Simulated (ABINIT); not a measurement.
# Run report: ZnO, single-point calculation (part 1 of 2)

The run: single-point calculation of ZnO (4 atoms in the cell). Method and program: Kohn-Sham DFT of a periodic cell, r2SCAN, JTH PAW PBE v2.0, no spin polarisation (ABINIT 10.8.3).

The structure derives from an entry of the Crystallography Open Database.

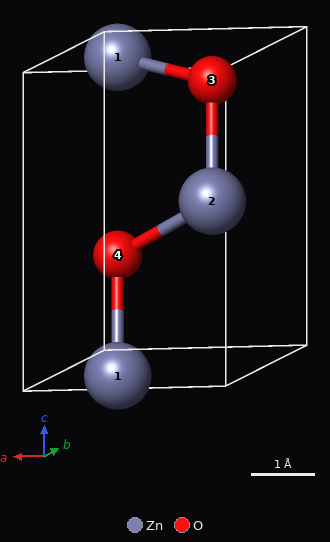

Figure 1. The structure (ball-and-stick view of the cell of the calculation, seen at an oblique angle; atoms are numbered from 1 in the order of the input). Near neighbours in the crystal (not all of them lie inside the picture): Zn has 4 O at 1.97 to 1.98 Å; O has 4 Zn at 1.97 to 1.98 Å.

## The input
```
# Pseudopotentials
pp_dirpath "./"
pseudos "Zn.GGA_PBE-JTH.xml, O.GGA_PBE-JTH.xml"

# Structure
acell 6.1403022146 6.1403022145 9.8373642945
rprim
     1.0000000000     0.0000000000     0.0000000000
    -0.5000000000     0.8660254038     0.0000000000
     0.0000000000     0.0000000000     1.0000000000
ntypat 2
znucl 30 8
natom 4
typat 1 1 2 2
xcart
     1.6246540002     0.9379944241     0.0000000000
    -0.0000000002     1.8759888486     2.6028545000
    -0.0000000002     1.8759888486     4.5758702681
     1.6246540002     0.9379944241     1.9730157681 Angstrom

# Plane-wave basis
ecut 761.918815 eV
pawecutdg 50.0

# k points
kptopt 1
ngkpt 5 5 3
nshiftk 1
shiftk 0.0 0.0 0.0

# Exchange and correlation
ixc -497498
usekden 1
pawxcdev 0

# Bands and occupations
nband 22
occopt 3
tsmear 0.00183747

# SCF cycle
nstep 100
tolvrs 1.0e-7

# Output
iomode 3
prtwf 0
prtden 0
prteig 0
prtebands 0
enunit 2
prtvol 2
```

Launch command:
```bash
abinit run.abi > log 2>&1
```

## What the program printed
```
.Version 10.8.3 of ABINIT
 Symmetries : space group P6_3 m c (#186); Bravais hP (primitive hexag.)
================================================================================
 Values of the parameters that define the memory need of the present run
     intxc =       0    ionmov =       0      iscf =      17    lmnmax =      18
     lnmax =       6     mgfft =      48  mpssoang =       3    mqgrid =    3132
     natom =       4  nloc_mem =       2    nspden =       1   nspinor =       1
    nsppol =       1      nsym =      12    n1xccc =       1    ntypat =       2
    occopt =       3   xclevel =       2
       mpw =        2287          nfft =       43200          nkpt =          10
 PAW method is used; the additional fine FFT grid is defined by:
   mgfftf=        64    nfftf =    102400
================================================================================
================================================================================

--------------------------------------------------------------------------------
------------- Echo of variables that govern the present computation ------------
--------------------------------------------------------------------------------
 -outvars: echo values of preprocessed input variables --------
            acell      6.1403022146E+00  6.1403022145E+00  9.8373642945E+00 Bohr
              amu      6.53900000E+01  1.59994000E+01
             ecut      2.80000000E+01 Hartree
           enunit           2
              ixc     -497498
         kptrlatt        5    0    0      0    5    0      0    0    3
          kptrlen      2.95120929E+01
            natom           4
            nband          22
            ngfft          30      30      48
          ngfftdg          40      40      64
             nkpt          10
            nstep         100
             nsym          12
           ntypat           2
           occopt           3
        pawecutdg      5.00000000E+01 Hartree
         pawxcdev           0
           prtden           0
        prtebands           0
           prteig           0
          prtkden           1
           prtvol           2
            prtwf           0
            rprim      1.0000000000E+00  0.0000000000E+00  0.0000000000E+00
                      -5.0000000000E-01  8.6602540380E-01  0.0000000000E+00
                       0.0000000000E+00  0.0000000000E+00  1.0000000000E+00
          spgroup         186
           tolvrs      1.00000000E-07
           tsmear      1.83747000E-03 Hartree
            typat      1  1  2  2
          usekden           1
           useylm           1
           xangst      1.6246539995E+00  9.3799442454E-01  1.7656718901E-09
                       5.4961636445E-10  1.8759888482E+00  2.6028545000E+00
                       5.4961636445E-10  1.8759888482E+00  4.5758702681E+00
                       1.6246539995E+00  9.3799442454E-01  1.9730157699E+00
            xcart      3.0701511083E+00  1.7725525700E+00  3.3366363005E-09
                       1.0386244031E-09  3.5451051383E+00  4.9186821506E+00
                       1.0386244031E-09  3.5451051383E+00  8.6471415944E+00
                       3.0701511083E+00  1.7725525700E+00  3.7284594471E+00
             xred      6.6666666700E-01  3.3333333366E-01  3.3917990638E-10
                       3.3333333366E-01  6.6666666700E-01  5.0000000034E-01
                       3.3333333366E-01  6.6666666700E-01  8.7901000060E-01
                       6.6666666700E-01  3.3333333366E-01  3.7901000060E-01
            znucl       30.00000    8.00000

================================================================================

 chkinp: Checking input parameters for consistency.

================================================================================
== DATASET  1 ==================================================================

--- !DatasetInfo
iteration_state: {dtset: 1, }
dimensions: {natom: 4, nkpt: 10, mband: 22, nsppol: 1, nspinor: 1, nspden: 1, mpw: 2287, }
cutoff_energies: {ecut:  28.0, pawecutdg:  50.0, }
electrons: {nelect:   3.60000000E+01, charge:   0.00000000E+00, occopt:   3.00000000E+00, tsmear:   1.83747000E-03, }
meta: {optdriver: 0, ionmov: 0, optcell: 0, iscf: 17, paral_kgb: 0, }
...

 Real(R)+Recip(G) space primitive vectors, cartesian coordinates (Bohr,Bohr^-1):
 R(1)=  6.1403022  0.0000000  0.0000000  G(1)=  0.1628584  0.0940264  0.0000000
 R(2)= -3.0701511  5.3176577  0.0000000  G(2)=  0.0000000  0.1880527  0.0000000
 R(3)=  0.0000000  0.0000000  9.8373643  G(3)=  0.0000000  0.0000000  0.1016532
 Unit cell volume ucvol=  3.2120987E+02 bohr^3
 Angles (23,13,12)=  9.00000000E+01  9.00000000E+01  1.20000000E+02 degrees

 Coarse grid specifications (used for wave-functions):

 getcut: wavevector=  0.0000  0.0000  0.0000  ngfft=  30  30  48
         ecut(hartree)=     28.000   => boxcut(ratio)=   2.04842

 Fine grid specifications (used for densities):

 getcut: wavevector=  0.0000  0.0000  0.0000  ngfft=  40  40  64
         ecut(hartree)=     50.000   => boxcut(ratio)=   2.04386

--- Pseudopotential description ------------------------------------------------
- pspini: atom type   1  psp file is ./Zn.GGA_PBE-JTH.xml
 Pseudopotential format is: paw10
 basis_size (lnmax)=  6 (lmn_size= 18), orbitals=   0   0   1   1   2   2
 Spheres core radius: rc_sph= 2.30769763
 Shapefunction is SIN type: shapef(r)=[sin(pi*r/rshp)/(pi*r/rshp)]**2
 Radius for shape functions =  1.80965103
 Compensation charge density is not taken into account in XC energy/potential

- pspini: atom type   2  psp file is ./O.GGA_PBE-JTH.xml
 Pseudopotential format is: paw10
 basis_size (lnmax)=  4 (lmn_size=  8), orbitals=   0   0   1   1
 Spheres core radius: rc_sph= 1.41465230
 Shapefunction is SIN type: shapef(r)=[sin(pi*r/rshp)/(pi*r/rshp)]**2
 Radius for shape functions =  1.20231231
 Compensation charge density is not taken into account in XC energy/potential

   9.24308564E+02                                ecore*ucvol(ha*bohr**3)
--------------------------------------------------------------------------------

================================================================================

--- !BeginCycle
iteration_state: {dtset: 1, }
solver: {iscf: 17, nstep: 100, nline: 4, wfoptalg: 10, }
tolerances: {tolvrs: 1.00E-07, }
...

     iter   Etot(hartree)      deltaE(h)  residm     nres2
 ETOT  1  -145.67613486478    -1.457E+02 7.475E+00 1.689E+01
 ETOT  2  -147.41081340902    -1.735E+00 4.271E-01 1.006E+02
 ETOT  3  -147.26160296642     1.492E-01 7.781E-02 4.600E+01
 ETOT  4  -147.15428205072     1.073E-01 1.988E-01 3.249E+00
 ETOT  5  -147.25813868287    -1.039E-01 3.672E-02 2.769E+01
 ETOT  6  -147.26024769612    -2.109E-03 9.300E-03 2.370E+01
 ETOT  7  -147.26012029148     1.274E-04 5.660E-03 2.362E+01
 ETOT  8  -147.24722962964     1.289E-02 3.401E-03 1.747E+01
 ETOT  9  -147.24690062704     3.290E-04 3.264E-03 1.191E+01
 ETOT 10  -147.23632041969     1.058E-02 7.181E-04 7.153E+00
 ETOT 11  -147.22527640293     1.104E-02 9.385E-03 2.384E+00
 ETOT 12  -147.25225832077    -2.698E-02 1.082E-02 2.882E+01
 ETOT 13  -147.36208551137    -1.098E-01 2.084E-02 1.263E+02
 ETOT 14  -147.20932978876     1.528E-01 8.838E-02 3.046E+00
 ETOT 15  -147.22808851128    -1.876E-02 1.162E-02 2.012E+00
 ETOT 16  -147.23009871102    -2.010E-03 9.690E-04 2.115E+00
 ETOT 17  -147.22778810262     2.311E-03 3.640E-04 7.213E-01
 ETOT 18  -147.22694096134     8.471E-04 9.976E-04 4.500E-02
 ETOT 19  -147.22745375798    -5.128E-04 1.815E-04 5.639E-02
 ETOT 20  -147.22735681928     9.694E-05 4.035E-04 7.114E-03
 ETOT 21  -147.22739067982    -3.386E-05 1.999E-04 1.918E-02
 ETOT 22  -147.22739778807    -7.108E-06 1.725E-05 4.448E-03
 ETOT 23  -147.22740498756    -7.199E-06 2.372E-05 5.057E-03
 ETOT 24  -147.22739289221     1.210E-05 1.673E-05 2.884E-03
 ETOT 25  -147.22739132095     1.571E-06 6.326E-06 2.538E-03
 ETOT 26  -147.22738900715     2.314E-06 3.717E-06 9.764E-04
 ETOT 27  -147.22739095656    -1.949E-06 9.832E-06 2.068E-03
 ETOT 28  -147.22738813877     2.818E-06 3.519E-06 9.369E-05
 ETOT 29  -147.22738880802    -6.693E-07 2.324E-07 2.174E-04
 ETOT 30  -147.22738904088    -2.329E-07 4.093E-07 3.180E-04
 ETOT 31  -147.22738875035     2.905E-07 7.238E-08 1.611E-04
 ETOT 32  -147.22738871544     3.490E-08 2.223E-07 1.322E-04
 ETOT 33  -147.22738872482    -9.380E-09 1.812E-08 1.292E-04
 ETOT 34  -147.22738874872    -2.390E-08 3.256E-08 1.409E-04
 ETOT 35  -147.22738869934     4.938E-08 6.743E-08 1.103E-04
 ETOT 36  -147.22738884543    -1.461E-07 3.558E-08 1.880E-04
 ETOT 37  -147.22738872688     1.186E-07 5.310E-09 1.634E-04
 ETOT 38  -147.22738851654     2.103E-07 2.672E-08 5.020E-05
 ETOT 39  -147.22738852228    -5.743E-09 2.149E-08 1.870E-06
 ETOT 40  -147.22738852065     1.631E-09 4.920E-09 4.361E-07
 ETOT 41  -147.22738852067    -2.174E-11 3.161E-09 2.822E-07
 ETOT 42  -147.22738851986     8.177E-10 2.323E-10 6.958E-08

 At SCF step   42       nres2   =  6.96E-08 < tolvrs=  1.00E-07 =>converged.

Result for kinetic energy density :

--------------------------------------------------------------------------------
 Total kinetic energy density [Ha/Bohr^3]
)     Maximum=    2.6863E+00  at reduced coord.    0.6750    0.3500    0.3750
)     Minimum=    1.9160E-03  at reduced coord.    0.0000    0.0000    0.1719
   Integrated=    2.8451E+01
--------------------------------------------------------------------------------

 Cartesian components of stress tensor (hartree/bohr^3)
  sigma(1 1)=  5.80168655E-05  sigma(3 2)=  0.00000000E+00
  sigma(2 2)=  5.80168654E-05  sigma(3 1)=  0.00000000E+00
  sigma(3 3)=  4.38171577E-06  sigma(2 1)= -8.47817498E-14

--- !ResultsGS
iteration_state: {dtset: 1, }
comment   : Summary of ground state results
lattice_vectors:
- [  6.1403022,   0.0000000,   0.0000000, ]
- [ -3.0701511,   5.3176577,   0.0000000, ]
- [  0.0000000,   0.0000000,   9.8373643, ]
lattice_lengths: [   6.14030,    6.14030,    9.83736, ]
lattice_angles: [ 90.000,  90.000, 120.000, ] # degrees, (23, 13, 12)
lattice_volume:   3.2120987E+02
convergence: {deltae:  8.177E-10, res2:  6.958E-08, residm:  2.323E-10, diffor: null, }
etotal    :  -1.47227389E+02
entropy   :   0.00000000E+00
fermie    :   2.34855354E-01
cartesian_stress_tensor: # hartree/bohr^3
- [  5.80168655E-05,  -8.47817498E-14,   0.00000000E+00, ]
- [ -8.47817498E-14,   5.80168654E-05,   0.00000000E+00, ]
- [  0.00000000E+00,   0.00000000E+00,   4.38171577E-06, ]
pressure_GPa:  -1.1809E+00
xred      :
- [  6.6667E-01,   3.3333E-01,   3.3918E-10, Zn]
- [  3.3333E-01,   6.6667E-01,   5.0000E-01, Zn]
- [  3.3333E-01,   6.6667E-01,   8.7901E-01,  O]
- [  6.6667E-01,   3.3333E-01,   3.7901E-01,  O]
cartesian_forces: # hartree/bohr
- [  8.77039966E-29,   1.26589815E-28,  -1.40598014E-03, ]
- [  8.77039966E-29,   1.26589815E-28,  -1.40598014E-03, ]
- [  0.00000000E+00,  -2.27861667E-28,   1.40598014E-03, ]
- [ -1.75407993E-28,  -2.53179630E-29,   1.40598014E-03, ]
force_length_stats: {min:   1.40598014E-03, max:   1.40598014E-03, mean:   1.40598014E-03, }
...

 Integrated electronic density in atomic spheres:
 ------------------------------------------------
 Atom  Sphere_radius  Integrated_density
    1        2.30770         10.86715054
    2        2.30770         10.86715054
    3        1.41465          4.55685278
    4        1.41465          4.55685278

================================================================================

 ----iterations are completed or convergence reached----
```
